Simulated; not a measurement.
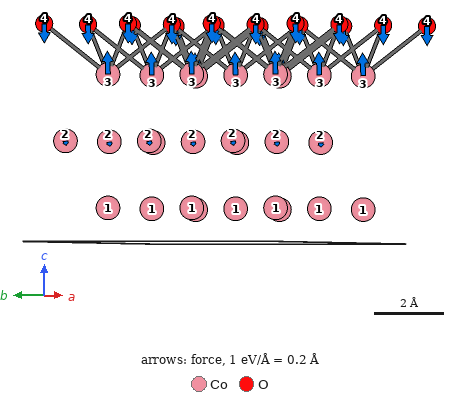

Starting geometry of a slab of composition Co3O (cut from the P6_3/mmc phase) with the computed forces as blue arrows. The picture is a ball-and-stick view of the 3 × 3 repeat of the cell, outlined in the plane, without the vacuum, seen from a free direction.

Case: O put at a bridge Co-Co site. The slab is the (0 0 1) face of Co with O on it. 1 atoms are held fixed.

Computed with an electronic-structure code, DFT PBEsol, scalar-relativistic, plane waves, PAW. (plane-wave cutoff 420 eV; k-point mesh 12 × 12 × 1; occupations gaussian; smearing width 0.1 eV; collinear spin; dipole correction; atoms relaxed in a fixed cell; force threshold 0.03 eV/Å; at most 70 steps)

**What follows when this structure is relaxed?**

It isn't relaxed: the largest force vector, on Co3, is 3.53 eV/Å. The final displacements follow the starting forces only in part (cosine between the two patterns 0.39). Over 8 accepted moves (9 points after the start) the energy falls by 1.374 eV per cell of the calculation. Largest force component: 3.5 eV/Å at the start, 0.01 eV/Å at the end. The line search rejected the trial step at point 2 of the run, counted from 0. O4 moves most: 0.76 Å at 67° to the normal (−c side). Largest moves by element: O 0.76 Å, Co 0.14 Å. The cell doesn't change. Among the contacts that change: Co3–O4 2.592 → 1.763 Å, Co3–O4 (another image) 2.592 → 3.023 Å, Co3–O4 (another image) 1.923 → 1.763 Å, Co2–Co3 2.416 → 2.556 Å. Bond angles that change, for instance: O4–Co3–O4 79.4° → 88.3°, Co3–O4–Co3 79.4° → 88.3°. Cost: 3.3 min on 1 thread of AMD EPYC 9R45 96-Core Processor (Zen 5), on a shared host, peak memory 0.65 GiB.

Limits of the set-up: the periodic images lie only 2.5 Å apart, so the values are limited by the cell's size.
